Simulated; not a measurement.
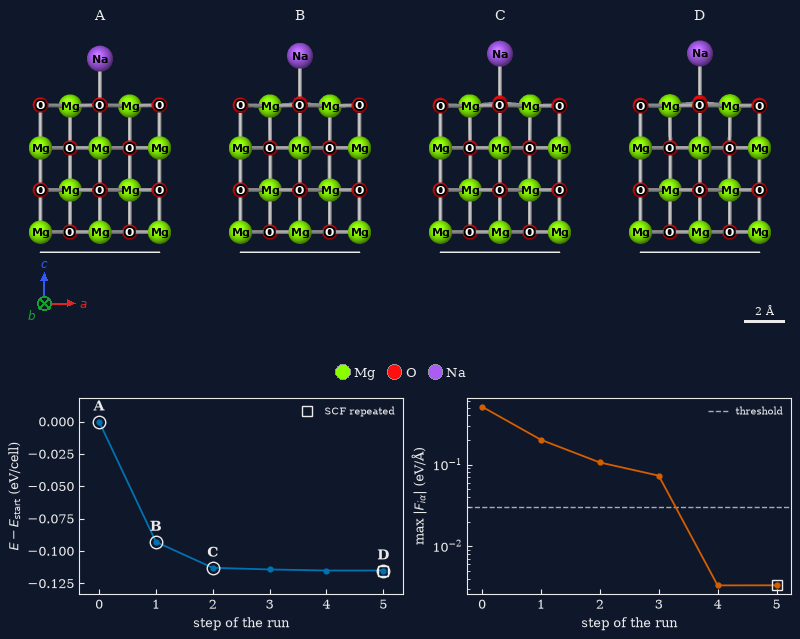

Frames of a constrained relaxation of a slab of composition NaMg16O16 (cut from the Fm-3m phase), marked on the history of the run. Style: ball-and-stick. Shown: the cell of the calculation, outlined in the plane, without the vacuum (origin shifted), along the b axis.

Case: Na put at a top O site. The slab is the (1 0 0) face of MgO with Na on it. 16 atoms are held fixed.

Theory: DFT PBE+D3(BJ), scalar-relativistic, plane waves, PAW.

Input
```yaml
crystal:
  lattice:
    - [5.9506164682, 0.0, 0.0]
    - [0.0, 5.9506164682, 0.0]
    - [0.0, 0.0, 25.3115818854]
  atoms:
    - { symbol: Mg, position: [0.25, 0.25, 0.3358146496] }
    - { symbol: Mg, position: [0.25, 0.75, 0.3358146496] }
    - { symbol: Mg, position: [0.75, 0.25, 0.3358146496] }
    - { symbol: Mg, position: [0.75, 0.75, 0.3358146496] }
    - { symbol: O, position: [0.5, 0.5, 0.3358146496] }
    - { symbol: O, position: [0.5, 0.0, 0.3358146496] }
    - { symbol: O, position: [0.0, 0.5, 0.3358146496] }
    - { symbol: O, position: [0.0, 0.0, 0.3358146496] }
    - { symbol: Mg, position: [0.5, 0.5, 0.418933146] }
    - { symbol: Mg, position: [0.5, 0.0, 0.418933146] }
    - { symbol: Mg, position: [0.0, 0.5, 0.418933146] }
    - { symbol: Mg, position: [0.0, 0.0, 0.418933146] }
    - { symbol: O, position: [0.75, 0.75, 0.418933146] }
    - { symbol: O, position: [0.75, 0.25, 0.418933146] }
    - { symbol: O, position: [0.25, 0.75, 0.418933146] }
    - { symbol: O, position: [0.25, 0.25, 0.418933146] }
    - { symbol: Mg, position: [0.75, 0.75, 0.5024027814] }
    - { symbol: Mg, position: [0.75, 0.25, 0.5024027814] }
    - { symbol: Mg, position: [0.25, 0.75, 0.5024027814] }
    - { symbol: Mg, position: [0.25, 0.25, 0.5024027814] }
    - { symbol: O, position: [0.0, 0.0, 0.5021720309] }
    - { symbol: O, position: [0.0, 0.5, 0.5021720309] }
    - { symbol: O, position: [0.5, 0.0, 0.5021720309] }
    - { symbol: O, position: [0.5, 0.5, 0.5021720309] }
    - { symbol: Mg, position: [0.0, 0.0, 0.584991035] }
    - { symbol: Mg, position: [0.0, 0.5, 0.584991035] }
    - { symbol: Mg, position: [0.5, 0.0, 0.584991035] }
    - { symbol: Mg, position: [0.5, 0.5, 0.584991035] }
    - { symbol: O, position: [0.25, 0.25, 0.5869795575] }
    - { symbol: O, position: [0.25, 0.75, 0.5869795575] }
    - { symbol: O, position: [0.75, 0.25, 0.5869795575] }
    - { symbol: O, position: [0.75, 0.75, 0.5869795575] }
    - { symbol: Na, position: [0.75, 0.75, 0.678637203], spin: 1.0 }
basis:
  ecutwfc: 420
kpoints:
  mp_grid: { grid: [5, 5, 1] }
hamiltonian:
  xc: pbe
  dispersion: d3bj
scf:
  occupations: { method: gaussian, width: 0.05 }
output:
  forces: true
  eigenvalues: true
  populations: true
magnetization:
  spin_polarized: true
relax:
  adjacent_minimum: "off"
  f_tol: 0.03
  max_steps: 70
  constraints: [{ sites: [0, 1, 2, 3, 4, 5, 6, 7, 8, 9, 10, 11, 12, 13, 14, 15] }]
efield:
  axis: 3
  dipole_correction: true
  ramp_width: 0.04
```

Launched with:
```bash
dft run input.yaml --threads 4 --pin off --max-ram 10240MiB --backend cpu --events-out ev --progress --plain --runs-dir out
```

### What happens along the run?

Over 4 accepted moves (5 points after the start) the energy falls by 0.115 eV per cell of the calculation. Largest force component left free by the constraints: 0.51 eV/Å at the start, 0.0033 eV/Å at the end. 1 step only repeated the SCF at the same geometry. Na33 moves most: 0.26 Å along the normal (+c). By element the largest moves are Na 0.26 Å, O 0.11 Å, Mg 0.02 Å. The lattice vectors keep their values. Among the contacts that change: O32–Na33 2.320 → 2.471 Å, Mg17–O32 2.141 → 2.257 Å, Mg25–O32 2.104 → 2.132 Å, Mg20–O29 2.141 → 2.115 Å. Among the angles between lasting bonds that change: Mg25–O32–Mg28 177.3° → 171.7°, Mg17–O32–Mg25 88.6° → 85.8°, Mg25–O32–Na33 91.4° → 94.2°. The program noted that the starting moments weren't kept. The run took 10 min on 4 threads of Intel(R) Xeon(R) Processor @ 2.50GHz (Skylake/Cascade Lake), with other jobs on the host, peak memory 3.4 GiB. From step 0 to 1: Na33 moves most (0.14 Å), energy −93.0 meV per cell of the calculation. From step 1 to 2: Na33 moves most (0.10 Å), energy −20.0 meV per cell of the calculation. From step 2 to 5: O32 moves most (0.02 Å), energy −2.1 meV per cell of the calculation.

```csv
step,"E − E(0), meV/atom","largest force component, eV/Å",note
0,0.00,0.5118,
1,-2.82,0.2010,
2,-3.42,0.1060,
3,-3.46,0.0731,
4,-3.49,0.0033,
5,-3.49,0.0033,"same geometry, SCF repeated"
```

Limits of the set-up: the periodic images lie only 6.0 Å apart, so the values are limited by the cell's size.
